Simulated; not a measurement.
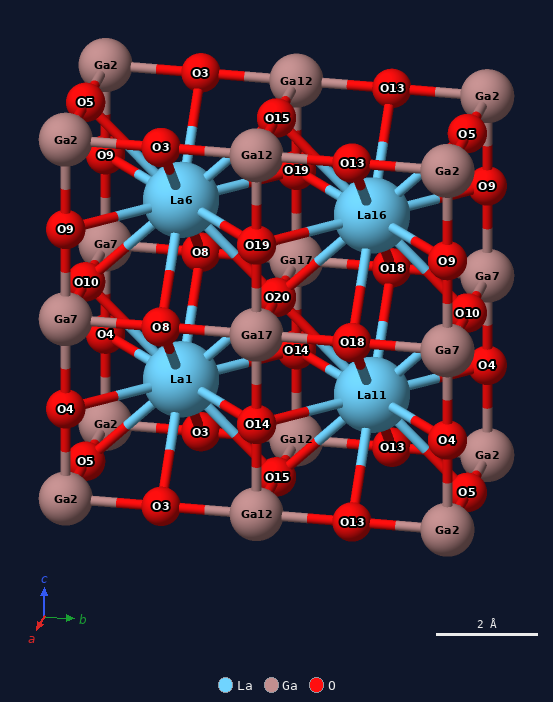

Figure 1. The starting structure (ball-and-stick view of the cell of the calculation, seen at an oblique angle; atoms are numbered from 1 in the order of the input). An atom can appear more than once, as a periodic image.

## Molecular dynamics of LaGaO3 (part 1 of 2)

System: LaGaO3 (20 atoms in the cell).
Method: DFT, PBEsol, plane waves, PAW, no spin polarisation.

The structure derives from a Materials Project entry. The geometry comes from this level: r2SCAN. It belongs to a series of runs on one base structure; here: npt_langevin at 600 K. Figures and captions count atoms from 1; the log counts them from 0 in places.

Input file
```yaml
crystal:
  lattice:
    - [3.8781520801, 0.0, 0.0]
    - [0.0, 7.7563041602, 0.0]
    - [0.0, 0.0, 7.7563041602]
  atoms:
    - { symbol: La, position: [0.5, 0.25, 0.25] }
    - { symbol: Ga, position: [0.0, 0.0, 0.0] }
    - { symbol: O, position: [0.0, 0.25, 0.0] }
    - { symbol: O, position: [0.0, 0.0, 0.25] }
    - { symbol: O, position: [0.5, 0.0, 0.0] }
    - { symbol: La, position: [0.5, 0.25, 0.75] }
    - { symbol: Ga, position: [0.0, 0.0, 0.5] }
    - { symbol: O, position: [0.0, 0.25, 0.5] }
    - { symbol: O, position: [0.0, 0.0, 0.75] }
    - { symbol: O, position: [0.5, 0.0, 0.5] }
    - { symbol: La, position: [0.5, 0.75, 0.25] }
    - { symbol: Ga, position: [0.0, 0.5, 0.0] }
    - { symbol: O, position: [0.0, 0.75, 0.0] }
    - { symbol: O, position: [0.0, 0.5, 0.25] }
    - { symbol: O, position: [0.5, 0.5, 0.0] }
    - { symbol: La, position: [0.5, 0.75, 0.75] }
    - { symbol: Ga, position: [0.0, 0.5, 0.5] }
    - { symbol: O, position: [0.0, 0.75, 0.5] }
    - { symbol: O, position: [0.0, 0.5, 0.75] }
    - { symbol: O, position: [0.5, 0.5, 0.5] }
kpoints:
  mp_grid: { grid: [4, 2, 2] }
hamiltonian:
  xc: pbesol
scf:
  occupations: { method: fermi_dirac, width: 0.052 }
md:
  ensemble: npt_langevin
  temperature: 600
  timestep: 1.0
  n_steps: 40
  initial_velocities: maxwell_boltzmann
  seed: 330
```

Machine: 4 threads of Arm Neoverse V1, 112 GiB of memory available, shared host.

Command:
```bash
dft run input.yaml --threads 4 --pin off --max-ram 4608MiB --backend cpu --events-out ev --progress --plain --runs-dir out
```

The program's output
```
Warning: md: disabling space-group detection — thermal motion breaks the input geometry's symmetry, so no spatial operation reduces the k-mesh or symmetrises the density; time reversal is kept, so that k and −k are solved as one point where they differ and the mesh holds both, and exact exchange and, on two spinor components, a DFT+U term hold to it where the run has them: on two components no moment then forms, and a state that bears one, which a typed moment (crystal.atoms[].spin; refused beside efield: under a hybrid functional) reaches, can lie lower, under hf by electronvolts; crystal.symmetry.detect: false (a key that needs symmetry detection or time reversal refuses this as the deck is read) with time_reversal: false beside it drops time reversal too
Engine: dft, aarch64-unknown-linux-gnu
Pseudopotentials: kind: paw
Pseudopotential: La, paw, valence charge 11, recommended cutoff 420 eV (normal), La.paw
Pseudopotential: Ga, paw, valence charge 13, recommended cutoff 420 eV (normal), Ga.paw
Pseudopotential: O, paw, valence charge 6, recommended cutoff 420 eV (normal), O.paw
Functional definition: PBEsol
  exchange = pbesol_x
  correlation = pbesol_c
Crystal: 20 atoms, lattice volume = 233.311 Å³
Basis set: ecut = 420 eV (smoothed over ±3.0 %; plane waves to 437.0 eV, density to 1747.9 eV), 4885 PW (Γ), exchange–correlation on 54×108×108 points (8 copies of the dense FFT grid, shifted against one another)
Bands: 104, of which v1, the nominal top of the filled ones, is band 84 counted from 1 (83 counted from 0)
Symmetry: 1 space group operations
k-points: 12 of 16 (time reversal used)
Non-local potential: La, projectors of the file, l = 0: 3, l = 1: 2, l = 2: 2, l = 3: 3
Non-local potential: Ga, projectors of the file, l = 0: 2, l = 1: 2, l = 2: 3, l = 3: 1
Non-local potential: O, projectors of the file, l = 0: 2, l = 1: 2, l = 2: 1
PAW form: soft (Blöchl's): semilocal exchange-correlation on the pseudo side does not see the compensation charge
PAW frozen core: La, regenerated for the run's functional, and the local potential with it (the file was generated under x = pbe(κ = 0.804, μ = 0.2195149727645171), c = pbe(β = 0.06672455060314922))
PAW frozen core: Ga, regenerated for the run's functional, and the local potential with it (the file was generated under x = pbe(κ = 0.804, μ = 0.2195149727645171), c = pbe(β = 0.06672455060314922))
PAW frozen core: O, regenerated for the run's functional, and the local potential with it (the file was generated under x = pbe(κ = 0.804, μ = 0.2195149727645171), c = pbe(β = 0.06672455060314922))
PAW one-centre angular grid: La, 590 points (default); XC on 64 Gauss nodes
PAW one-centre angular grid: Ga, 590 points (default); XC on 64 Gauss nodes
PAW one-centre angular grid: O, 110 points (default); XC on 64 Gauss nodes
Initial density: superposition of atomic densities (neutral atoms: chi_scale 0, normalization atom), corrected by the library's trained network
Initial wavefunctions: pseudopotential atomic-orbital guess
Functional: x = pbesol(κ = 0.804, μ = 0.12345679012345678), c = pbesol(β = 0.046)
SCF iter   1: F=—  HF=-46371.868216 eV  |F-HF|=—  |Δ(HF+E_count)|=         —  Δρ=1.92e-2  dr2=7.28e-1  ethr=1.77e-3  ⟨swp⟩=4.3  Hψ=4701  notcnv=0
preconditioner: auto → Resta (q_TF=auto, 2.583 Å⁻¹)  ε∞=6.2  [insulator: Δε(μ)=3.072 eV  Ē_g=13.786 eV  σ=0.052 eV  W_gap=1.00  n_scr=78 (ndim 8)  ℏωp=31.5 eV  f_vac=0.000  D(μ)=0.00/eV (n_scr^D=0)  ε∞_Penn≈6.2]
SCF iter   2: F=—  HF=-46371.689990 eV  |F-HF|=—  |Δ(HF+E_count)|=   1.78e-1  Δρ=3.62e-3  dr2=1.43e-2  ethr=4.33e-4  ⟨swp⟩=3.2  Hψ=2662  notcnv=0  defer=87
SCF iter   3: F=—  HF=-46371.687768 eV  |F-HF|=—  |Δ(HF+E_count)|=   2.22e-3  Δρ=1.48e-3  dr2=2.96e-3  ethr=8.54e-6  ⟨swp⟩=2.0  Hψ=2317  notcnv=0  defer=87
SCF iter   4: F=—  HF=-46371.687880 eV  |F-HF|=—  |Δ(HF+E_count)|=   1.12e-4  Δρ=4.42e-4  dr2=2.25e-4  ethr=1.76e-6  ⟨swp⟩=2.0  Hψ=2322  notcnv=0  defer=87
SCF iter   5: F=—  HF=-46371.687715 eV  |F-HF|=—  |Δ(HF+E_count)|=   1.65e-4  Δρ=1.19e-4  dr2=2.18e-5  ethr=1.34e-7  ⟨swp⟩=2.0  Hψ=1948  notcnv=0  defer=87
SCF iter   6: F=—  HF=-46371.687349 eV  |F-HF|=—  |Δ(HF+E_count)|=   3.65e-4  Δρ=2.00e-5  dr2=5.83e-7  ethr=1.29e-8  ⟨swp⟩=2.0  Hψ=1972  notcnv=0  defer=87
SCF iter   7: F=—  HF=-46371.687683 eV  |F-HF|=—  |Δ(HF+E_count)|=   3.34e-4  Δρ=5.19e-6  dr2=6.95e-8  ethr=3.47e-10  ⟨swp⟩=2.1  Hψ=2216  notcnv=0  defer=58
SCF iter   8: F=-46371.687683 eV  HF=-46371.687683 eV  |F-HF|=3.77e-9  |Δ(HF+E_count)|=   3.25e-8  Δρ=1.73e-6  dr2=6.00e-9  ethr=1.19e-11  ⟨swp⟩=5.0  Hψ=4829  notcnv=0
SCF 1 converged in 8 iterations: F = -46371.687683 eV  dr2 = 6.00e-9
  greatest PAW one-centre occupation: 0.998 electrons in one spin orbital (limit 2), on the Ga atom at site 1 (counted from 0), in its partial waves of l = 2
md step     0: t =     0.00 fs  T =   570.0 K  F+E_penalty+E_count = -46371.68768310 eV  E_kin = 1.473564 eV  conserved = -46370.49602848 eV  P_inst = -1.3122 GPa  V = 233.3106 Å³  selection 1  (8 SCF iters)
Crystal: 20 atoms, lattice volume = 233.290 Å³
Initial density: handed on by an earlier stage of this run
Initial wavefunctions: those handed on with the density
iter 1 solved again at ethr=8.20e-7 eV; its pass at ethr=3.10e-3 eV (dr2=1.38e-3 eV) is discarded
SCF iter   1: F=—  HF=-46371.683228 eV  |F-HF|=—  |Δ(HF+E_count)|=         —  Δρ=1.25e-3  dr2=1.68e-3  ethr=8.20e-7  ⟨swp⟩=7.4  Hψ=7905  notcnv=1
preconditioner: auto → Resta (q_TF=auto, 2.583 Å⁻¹)  ε∞=6.1  [insulator: Δε(μ)=3.324 eV  Ē_g=13.925 eV  σ=0.052 eV  W_gap=1.00  n_scr=78 (ndim 8)  ℏωp=31.5 eV  f_vac=0.000  D(μ)=0.00/eV (n_scr^D=0)  ε∞_Penn≈6.1]
SCF iter   2: F=—  HF=-46371.682930 eV  |F-HF|=—  |Δ(HF+E_count)|=   2.97e-4  Δρ=6.47e-4  dr2=5.15e-4  ethr=8.20e-7  ⟨swp⟩=2.4  Hψ=1887  notcnv=0
SCF iter   3: F=—  HF=-46371.682856 eV  |F-HF|=—  |Δ(HF+E_count)|=   7.41e-5  Δρ=1.92e-4  dr2=7.31e-5  ethr=3.07e-7  ⟨swp⟩=2.0  Hψ=1907  notcnv=0
SCF iter   4: F=—  HF=-46371.682473 eV  |F-HF|=—  |Δ(HF+E_count)|=   3.83e-4  Δρ=5.87e-5  dr2=7.62e-6  ethr=4.35e-8  ⟨swp⟩=2.0  Hψ=2158  notcnv=0
SCF iter   5: F=—  HF=-46371.682834 eV  |F-HF|=—  |Δ(HF+E_count)|=   3.60e-4  Δρ=1.16e-5  dr2=3.01e-7  ethr=4.54e-9  ⟨swp⟩=2.0  Hψ=1668  notcnv=0
SCF iter   6: F=—  HF=-46371.682834 eV  |F-HF|=—  |Δ(HF+E_count)|=   5.17e-9  Δρ=6.25e-6  dr2=7.05e-8  ethr=1.79e-10  ⟨swp⟩=2.0  Hψ=2248  notcnv=0
SCF iter   7: F=-46371.682834 eV  HF=-46371.682834 eV  |F-HF|=2.62e-10  |Δ(HF+E_count)|=   3.10e-8  Δρ=1.62e-6  dr2=4.55e-9  ethr=1.19e-11  ⟨swp⟩=5.4  Hψ=4839  notcnv=0
SCF 2 converged in 7 iterations: F = -46371.682834 eV  dr2 = 4.55e-9
  greatest PAW one-centre occupation: 0.998 electrons in one spin orbital (limit 2), on the Ga atom at site 16 (counted from 0), in its partial waves of l = 2
md step     1: t =     1.00 fs  T =   557.0 K  F+E_penalty+E_count = -46371.68283372 eV  E_kin = 1.439932 eV  conserved = -46370.49604837 eV  P_inst = -1.2995 GPa  V = 233.2899 Å³  selection 1  (7 SCF iters)
[... from here on the SCF iterations and repeated set-up lines of each step are left out, up to the last step ...]
SCF 3 converged in 7 iterations: F = -46371.668127 eV  dr2 = 4.72e-9
md step     2: t =     2.00 fs  T =   570.8 K  F+E_penalty+E_count = -46371.66812735 eV  E_kin = 1.475683 eV  conserved = -46370.49608252 eV  P_inst = -1.2017 GPa  V = 233.2325 Å³  selection 1  (7 SCF iters)
SCF 4 converged in 7 iterations: F = -46371.642885 eV  dr2 = 5.72e-9
md step     3: t =     3.00 fs  T =   599.9 K  F+E_penalty+E_count = -46371.64288452 eV  E_kin = 1.550736 eV  conserved = -46370.49612002 eV  P_inst = -1.0571 GPa  V = 233.1694 Å³  selection 1  (7 SCF iters)
SCF 5 converged in 7 iterations: F = -46371.605735 eV  dr2 = 5.37e-9
md step     4: t =     4.00 fs  T =   621.6 K  F+E_penalty+E_count = -46371.60573476 eV  E_kin = 1.607021 eV  conserved = -46370.49620706 eV  P_inst = -0.9240 GPa  V = 233.1417 Å³  selection 1  (7 SCF iters)
SCF 6 converged in 5 iterations: F = -46371.557077 eV  dr2 = 9.90e-9
md step     5: t =     5.00 fs  T =   596.6 K  F+E_penalty+E_count = -46371.55707674 eV  E_kin = 1.542239 eV  conserved = -46370.49623585 eV  P_inst = -0.8001 GPa  V = 233.0878 Å³  selection 1  (5 SCF iters)
SCF 7 converged in 5 iterations: F = -46371.499682 eV  dr2 = 8.35e-9
md step     6: t =     6.00 fs  T =   621.7 K  F+E_penalty+E_count = -46371.49968199 eV  E_kin = 1.607244 eV  conserved = -46370.49601158 eV  P_inst = -0.5853 GPa  V = 233.0184 Å³  selection 1  (5 SCF iters)
SCF 8 converged in 5 iterations: F = -46371.436387 eV  dr2 = 8.29e-9
md step     7: t =     7.00 fs  T =   574.2 K  F+E_penalty+E_count = -46371.43638654 eV  E_kin = 1.484540 eV  conserved = -46370.49587127 eV  P_inst = -0.4619 GPa  V = 232.9723 Å³  selection 1  (5 SCF iters)
SCF 9 converged in 5 iterations: F = -46371.370088 eV  dr2 = 4.06e-9
md step     8: t =     8.00 fs  T =   563.7 K  F+E_penalty+E_count = -46371.37008842 eV  E_kin = 1.457356 eV  conserved = -46370.49568602 eV  P_inst = -0.2895 GPa  V = 232.9275 Å³  selection 1  (5 SCF iters)
SCF 10 converged in 5 iterations: F = -46371.305028 eV  dr2 = 5.22e-9
md step     9: t =     9.00 fs  T =   563.5 K  F+E_penalty+E_count = -46371.30502846 eV  E_kin = 1.456807 eV  conserved = -46370.49552062 eV  P_inst = -0.1041 GPa  V = 232.8794 Å³  selection 1  (5 SCF iters)
SCF 11 converged in 7 iterations: F = -46371.243687 eV  dr2 = 4.96e-9
md step    10: t =    10.00 fs  T =   524.9 K  F+E_penalty+E_count = -46371.24368703 eV  E_kin = 1.356850 eV  conserved = -46370.49542577 eV  P_inst = 0.0640 GPa  V = 232.7911 Å³  selection 1  (7 SCF iters)
SCF 12 converged in 5 iterations: F = -46371.187909 eV  dr2 = 6.49e-9
md step    11: t =    11.00 fs  T =   529.1 K  F+E_penalty+E_count = -46371.18790875 eV  E_kin = 1.367730 eV  conserved = -46370.49534295 eV  P_inst = 0.3045 GPa  V = 232.6643 Å³  selection 1  (5 SCF iters)
SCF 13 converged in 5 iterations: F = -46371.136913 eV  dr2 = 1.14e-8
md step    12: t =    12.00 fs  T =   522.7 K  F+E_penalty+E_count = -46371.13691344 eV  E_kin = 1.351296 eV  conserved = -46370.49537466 eV  P_inst = 0.5250 GPa  V = 232.5327 Å³  selection 1  (5 SCF iters)
SCF 14 converged in 5 iterations: F = -46371.092718 eV  dr2 = 1.14e-8
md step    13: t =    13.00 fs  T =   525.2 K  F+E_penalty+E_count = -46371.09271841 eV  E_kin = 1.357721 eV  conserved = -46370.49535716 eV  P_inst = 0.7388 GPa  V = 232.4090 Å³  selection 1  (5 SCF iters)
SCF 15 converged in 5 iterations: F = -46371.058363 eV  dr2 = 5.90e-9
md step    14: t =    14.00 fs  T =   503.1 K  F+E_penalty+E_count = -46371.05836298 eV  E_kin = 1.300512 eV  conserved = -46370.49537537 eV  P_inst = 0.9115 GPa  V = 232.2819 Å³  selection 1  (5 SCF iters)
SCF 16 converged in 5 iterations: F = -46371.029122 eV  dr2 = 5.95e-9
md step    15: t =    15.00 fs  T =   496.1 K  F+E_penalty+E_count = -46371.02912223 eV  E_kin = 1.282521 eV  conserved = -46370.49539280 eV  P_inst = 1.0967 GPa  V = 232.1555 Å³  selection 1  (5 SCF iters)
SCF 17 converged in 5 iterations: F = -46371.003241 eV  dr2 = 1.18e-8
md step    16: t =    16.00 fs  T =   495.5 K  F+E_penalty+E_count = -46371.00324136 eV  E_kin = 1.280899 eV  conserved = -46370.49554403 eV  P_inst = 1.2486 GPa  V = 232.0769 Å³  selection 1  (5 SCF iters)
SCF 18 converged in 5 iterations: F = -46370.979617 eV  dr2 = 6.02e-9
md step    17: t =    17.00 fs  T =   510.1 K  F+E_penalty+E_count = -46370.97961671 eV  E_kin = 1.318617 eV  conserved = -46370.49561782 eV  P_inst = 1.3869 GPa  V = 232.0426 Å³  selection 1  (5 SCF iters)
SCF 19 converged in 5 iterations: F = -46370.955984 eV  dr2 = 3.53e-9
md step    18: t =    18.00 fs  T =   527.1 K  F+E_penalty+E_count = -46370.95598364 eV  E_kin = 1.362621 eV  conserved = -46370.49582442 eV  P_inst = 1.5220 GPa  V = 232.0235 Å³  selection 1  (5 SCF iters)
SCF 20 converged in 6 iterations: F = -46370.933079 eV  dr2 = 1.01e-9
md step    19: t =    19.00 fs  T =   526.0 K  F+E_penalty+E_count = -46370.93307911 eV  E_kin = 1.359787 eV  conserved = -46370.49599236 eV  P_inst = 1.5830 GPa  V = 232.0726 Å³  selection 1  (6 SCF iters)
SCF 21 converged in 7 iterations: F = -46370.907655 eV  dr2 = 7.98e-9
md step    20: t =    20.00 fs  T =   524.9 K  F+E_penalty+E_count = -46370.90765512 eV  E_kin = 1.356889 eV  conserved = -46370.49602066 eV  P_inst = 1.5631 GPa  V = 232.2266 Å³  selection 1  (7 SCF iters)
SCF 22 converged in 5 iterations: F = -46370.877630 eV  dr2 = 9.34e-9
md step    21: t =    21.00 fs  T =   530.8 K  F+E_penalty+E_count = -46370.87763042 eV  E_kin = 1.372314 eV  conserved = -46370.49613815 eV  P_inst = 1.5015 GPa  V = 232.4564 Å³  selection 1  (5 SCF iters)
SCF 23 converged in 5 iterations: F = -46370.844164 eV  dr2 = 7.46e-9
md step    22: t =    22.00 fs  T =   502.6 K  F+E_penalty+E_count = -46370.84416365 eV  E_kin = 1.299253 eV  conserved = -46370.49610961 eV  P_inst = 1.3831 GPa  V = 232.7185 Å³  selection 1  (5 SCF iters)
SCF 24 converged in 5 iterations: F = -46370.808851 eV  dr2 = 5.19e-9
md step    23: t =    23.00 fs  T =   516.2 K  F+E_penalty+E_count = -46370.80885077 eV  E_kin = 1.334522 eV  conserved = -46370.49613517 eV  P_inst = 1.3203 GPa  V = 232.9830 Å³  selection 1  (5 SCF iters)
SCF 25 converged in 5 iterations: F = -46370.770180 eV  dr2 = 1.21e-8
md step    24: t =    24.00 fs  T =   526.5 K  F+E_penalty+E_count = -46370.77018010 eV  E_kin = 1.361129 eV  conserved = -46370.49623828 eV  P_inst = 1.2288 GPa  V = 233.2919 Å³  selection 1  (5 SCF iters)
SCF 26 converged in 5 iterations: F = -46370.725315 eV  dr2 = 9.09e-9
md step    25: t =    25.00 fs  T =   500.8 K  F+E_penalty+E_count = -46370.72531481 eV  E_kin = 1.294539 eV  conserved = -46370.49599784 eV  P_inst = 1.0806 GPa  V = 233.6412 Å³  selection 1  (5 SCF iters)
SCF 27 converged in 5 iterations: F = -46370.678734 eV  dr2 = 7.93e-9
md step    26: t =    26.00 fs  T =   504.8 K  F+E_penalty+E_count = -46370.67873376 eV  E_kin = 1.304977 eV  conserved = -46370.49592076 eV  P_inst = 0.9745 GPa  V = 233.9921 Å³  selection 1  (5 SCF iters)
SCF 28 converged in 5 iterations: F = -46370.633745 eV  dr2 = 7.71e-9
md step    27: t =    27.00 fs  T =   479.0 K  F+E_penalty+E_count = -46370.63374539 eV  E_kin = 1.238205 eV  conserved = -46370.49580425 eV  P_inst = 0.8355 GPa  V = 234.3378 Å³  selection 1  (5 SCF iters)
SCF 29 converged in 5 iterations: F = -46370.594312 eV  dr2 = 1.51e-8
md step    28: t =    28.00 fs  T =   438.5 K  F+E_penalty+E_count = -46370.59431154 eV  E_kin = 1.133604 eV  conserved = -46370.49570315 eV  P_inst = 0.6615 GPa  V = 234.6901 Å³  selection 1  (5 SCF iters)
SCF 30 converged in 5 iterations: F = -46370.562390 eV  dr2 = 1.61e-8
md step    29: t =    29.00 fs  T =   443.8 K  F+E_penalty+E_count = -46370.56238983 eV  E_kin = 1.147398 eV  conserved = -46370.49564806 eV  P_inst = 0.5028 GPa  V = 235.0751 Å³  selection 1  (5 SCF iters)
SCF 31 converged in 7 iterations: F = -46370.536319 eV  dr2 = 8.80e-9
md step    30: t =    30.00 fs  T =   427.6 K  F+E_penalty+E_count = -46370.53631884 eV  E_kin = 1.105499 eV  conserved = -46370.49562779 eV  P_inst = 0.3171 GPa  V = 235.4520 Å³  selection 1  (7 SCF iters)
SCF 32 converged in 5 iterations: F = -46370.514904 eV  dr2 = 6.74e-9
md step    31: t =    31.00 fs  T =   440.0 K  F+E_penalty+E_count = -46370.51490413 eV  E_kin = 1.137584 eV  conserved = -46370.49574112 eV  P_inst = 0.1776 GPa  V = 235.7985 Å³  selection 1  (5 SCF iters)
SCF 33 converged in 5 iterations: F = -46370.496582 eV  dr2 = 5.76e-9
md step    32: t =    32.00 fs  T =   443.6 K  F+E_penalty+E_count = -46370.49658239 eV  E_kin = 1.146759 eV  conserved = -46370.49578374 eV  P_inst = 0.0485 GPa  V = 236.0987 Å³  selection 1  (5 SCF iters)
SCF 34 converged in 5 iterations: F = -46370.477731 eV  dr2 = 6.39e-9
md step    33: t =    33.00 fs  T =   411.4 K  F+E_penalty+E_count = -46370.47773061 eV  E_kin = 1.063427 eV  conserved = -46370.49563497 eV  P_inst = -0.1174 GPa  V = 236.3875 Å³  selection 1  (5 SCF iters)
SCF 35 converged in 5 iterations: F = -46370.459343 eV  dr2 = 8.46e-9
md step    34: t =    34.00 fs  T =   381.3 K  F+E_penalty+E_count = -46370.45934320 eV  E_kin = 0.985708 eV  conserved = -46370.49560511 eV  P_inst = -0.2703 GPa  V = 236.6582 Å³  selection 1  (5 SCF iters)
SCF 36 converged in 6 iterations: F = -46370.446534 eV  dr2 = 2.39e-9
```

Run time: the PBEsol dynamics run behind this (20 atoms in its input) took 4.4 min on 4 threads of Arm Neoverse V1. The machine was shared, so the time is rough. The program was a development build.
